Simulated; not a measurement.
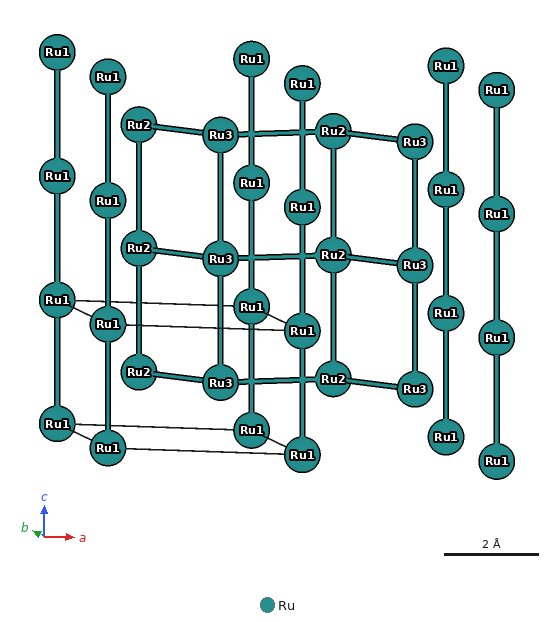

*The structure as given in the input (ball-and-stick view of the cell of the calculation, repeated 2 × 1 × 3, seen slightly off an axis; atoms are numbered from 1 in the order of the input).*

**Single-point calculation, with input and output: Ru**

Ru (3 atoms in the cell), computed with DFT PBE, scalar-relativistic, plane waves, PAW, no spin polarisation.

The structure was made by swapping elements on the sites of another compound; it need not be a known phase. It belongs to a series of runs on one base structure; here: Ti -> Ru on all its sites. Figures and captions count atoms from 1; the log counts them from 0 in places.

## Output
```
Engine: dft, aarch64-unknown-linux-gnu
Pseudopotentials: kind: paw
Pseudopotential: Ru, paw, valence charge 16, recommended cutoff 420 eV (normal), Ru.paw
Functional definition: PBE
  parameter kappa = 0.804
  parameter beta = 0.06672455060314922
  exchange = pbe_x(kappa = kappa, mu = beta*pi^2/3)
  correlation = pbe_c(beta = beta)
Crystal: 3 atoms, lattice volume = 42.586 Å³
Basis set: ecut = 420 eV, 843 PW (Γ), exchange–correlation on 60×60×36 points (8 copies of the dense FFT grid, shifted against one another)
Bands: 29, of which v1, the nominal top of the filled ones, is band 24 counted from 1 (23 counted from 0)
Symmetry: 24 space group operations
Space group: P6/mmm (ITA 191), of the structure as read, at distance tolerance 3.5e-5 Å
k-points: 28 of 216
Non-local potential: Ru, projectors of the file, l = 0: 3, l = 1: 2, l = 2: 2, l = 3: 1
PAW form: soft (Blöchl's): semilocal exchange-correlation on the pseudo side does not see the compensation charge
PAW one-centre angular grid: Ru, 590 points (default); XC on 64 Gauss nodes
Initial density: superposition of atomic densities (neutral atoms: chi_scale 0, normalization atom), corrected by the library's trained network
Initial wavefunctions: pseudopotential atomic-orbital guess
Functional: x = pbe(κ = 0.804, μ = 0.2195149727645171), c = pbe(β = 0.06672455060314922)
SCF iter   1: F=—  HF=-17635.197823 eV  |F-HF|=—  |Δ(HF+E_count)|=         —  Δρ=7.82e-3  dr2=1.14e-2  ethr=1.77e-3  ⟨swp⟩=4.9  Hψ=2886  notcnv=0
preconditioner: auto → none  [metal: Δε(μ)=0.020 eV  Ē_g=4.815 eV  σ=0.100 eV  W_gap=0.11  n_scr=8 (ndim 8)  ℏωp=27.9 eV  f_vac=0.000  D(μ)=5.08/eV (n_scr^D=68)  sad-step TF]
SCF iter   2: F=—  HF=-17635.200969 eV  |F-HF|=—  |Δ(HF+E_count)|=   3.15e-3  Δρ=4.67e-3  dr2=6.26e-3  ethr=2.37e-5  ⟨swp⟩=2.1  Hψ=1523  notcnv=0
SCF iter   3: F=—  HF=-17635.201871 eV  |F-HF|=—  |Δ(HF+E_count)|=   9.02e-4  Δρ=4.15e-4  dr2=3.08e-5  ethr=1.30e-5  ⟨swp⟩=1.8  Hψ=1008  notcnv=0
SCF iter   4: F=—  HF=-17635.201883 eV  |F-HF|=—  |Δ(HF+E_count)|=   1.11e-5  Δρ=1.58e-4  dr2=1.12e-5  ethr=6.41e-8  ⟨swp⟩=2.0  Hψ=1469  notcnv=0
SCF iter   5: F=—  HF=-17635.201882 eV  |F-HF|=—  |Δ(HF+E_count)|=   2.96e-7  Δρ=2.91e-5  dr2=2.41e-7  ethr=2.32e-8  ⟨swp⟩=2.6  Hψ=1367  notcnv=0
SCF iter   6: F=-17635.201882 eV  HF=-17635.201882 eV  |F-HF|=2.22e-8  |Δ(HF+E_count)|=   4.52e-8  Δρ=8.36e-6  dr2=2.84e-8  ethr=2.08e-10  ⟨swp⟩=5.3  Hψ=3290  notcnv=0
SCF 1 converged in 6 iterations: F = -17635.201882 eV  dr2 = 2.84e-8
  greatest PAW one-centre occupation: 0.998 electrons in one spin orbital (limit 2), on the Ru atom at site 2 (counted from 0), in its partial waves of l = 0
```

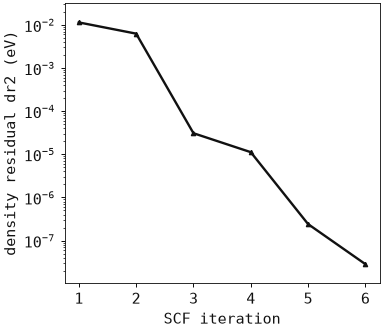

*Convergence of the self-consistent field: density residual dr2 against the SCF iteration.*

The residual falls at every step.

```
SCF converged after 6 iterations
Free energy (F): -17635.201882 eV
Harris-Foulkes:  -17635.201882 eV  (|F-HF|=2.22e-8)
Internal energy: -17635.176436 eV  (E = F + TS)
E sigma→0 (E₀):  -17635.189159 eV
Entropy (-TS):   -0.025446 eV (-8.482 meV/atom)
Fermi energy:    22.466161 eV
--- Per-component energies (eV) ---
  E_band       = -211.890161
  E_kinetic    = 1540.467777
  E_local      = -3936.833452  (includes V_loc(G=0)·N_el)
  E_nonlocal   = 1030.272034
  E_hartree    = 1267.803551
  E_xc         = -570.402585
  E_vxc        = -715.985139  (∫ρ·V_xc dr)
  E_paw        = -10382.490226  (= ΣΔE_a)
  E_vpaw       = -665.410131  (= ΣTr[D̂ρ^β])
  E_aug_tail   = -0.000476  (compensation charges beyond the density's cutoff)
  E_ewald      = -6583.993059
  E_smearing   = -0.025446  (= −TS)
  E_closure    = -0.000000  (closes the sum)
  Σ components = -17635.201882   (vs F -17635.201882, Δ=0.00e0)
--- Forces (eV/Å), atoms counted from 1 ---
  atom   1  Ru     0.00000000     0.00000000     0.00000000
  atom   2  Ru     0.00000000     0.00000000     0.00000000
  atom   3  Ru    -0.00000000    -0.00000000     0.00000000
  max |Σ_I F_I| component: 9.25e-18 eV/Å
--- Stress (GPa, compression-positive) ---
       -3.696475      -0.000000       0.000000
       -0.000000      -3.696475       0.000000
        0.000000       0.000000       2.354828
  P = ⅓ Tr σ = -1.6794 GPa (-16.794 kbar)
--- Band table (eV; the first three rows and the last of 28) ---
  k-point 0: bands = ["-50.7715", "-50.5431", "-50.5295", "-21.0424", "-21.0424", "-20.6794", "-20.6794", "-20.4285", "-20.1987", "-20.1902", "-20.1392", "-20.1392", "14.5645", "16.5832", "19.0476", "19.0994", "19.0994", "19.1419", "19.1419", "19.5632", "20.3809", "20.3809", "21.1753", "21.1753", "21.2686", "21.2686", "24.0468", "24.0468", "31.5047"]
  k-point 1: bands = ["-50.7500", "-50.5320", "-50.5140", "-21.0240", "-21.0240", "-20.6358", "-20.6358", "-20.5726", "-20.3578", "-20.3432", "-20.1540", "-20.1540", "15.2959", "17.3379", "18.2974", "18.2974", "18.5656", "18.5656", "20.1446", "20.1894", "20.1894", "20.3720", "21.2226", "21.2226", "21.9481", "21.9481", "23.7483", "23.7483", "32.0156"]
  k-point 2: bands = ["-50.7057", "-50.5106", "-50.4826", "-20.9869", "-20.9869", "-20.8500", "-20.6889", "-20.6258", "-20.5330", "-20.5330", "-20.1991", "-20.1991", "16.8987", "17.0808", "17.0808", "17.6360", "17.6360", "18.8216", "20.2998", "20.2998", "20.7646", "20.7646", "22.7483", "22.7483", "22.7766", "22.8878", "23.6236", "23.6236", "29.9379"]
  k-point 27: bands = ["-50.5756", "-50.5756", "-50.5002", "-21.2079", "-20.9316", "-20.9316", "-20.7015", "-20.6061", "-20.6061", "-20.4058", "-20.4058", "-20.1400", "16.2626", "17.8951", "17.9135", "17.9135", "18.4316", "18.4316", "19.5820", "19.5820", "20.5210", "20.5210", "21.5196", "23.5647", "24.1537", "24.4520", "24.4520", "25.2560", "28.2154"]
```

The run was set up as follows.

## Input
```yaml
crystal:
  lattice:
    - [4.3001243195, 0.0, 0.0]
    - [-2.1500621598, 3.7240169001, 0.0]
    - [0.0, 0.0, 2.659372843]
  atoms:
    - { symbol: Ru, position: [0.0, 0.0, 0.0] }
    - { symbol: Ru, position: [0.3333333333, 0.6666666667, 0.5] }
    - { symbol: Ru, position: [0.6666666667, 0.3333333333, 0.5] }
basis:
  ecutwfc: 420
kpoints:
  mp_grid: { grid: [6, 6, 6] }
hamiltonian:
  xc: pbe
scf:
  occupations: { method: gaussian, width: 0.1 }
output:
  forces: true
  stress: true
  eigenvalues: true
```

Command:
```bash
dft run input.yaml --threads 1 --pin off --max-ram 2560MiB --backend cpu --events-out ev --progress --plain --runs-dir out
```

## Key numbers

| quantity | value |
| --- | --- |
| outcome | converged |
| space group (tolerance 0.01 Å) | P6/mmm (191) |
| electrons treated | 48 |
| free energy | −17635.2019 eV |
| Fermi energy | 22.466 eV |
| gap on the k-point mesh | none (metallic) |
| pressure | −1.68 GPa |
| largest force (length of the vector) | under 0.001 eV/Å |
| hardware | 1 thread of Arm Neoverse V2, 240 GiB of memory available, shared host |
| wall time | 1.7 s |
| peak memory | 0.36 GiB |
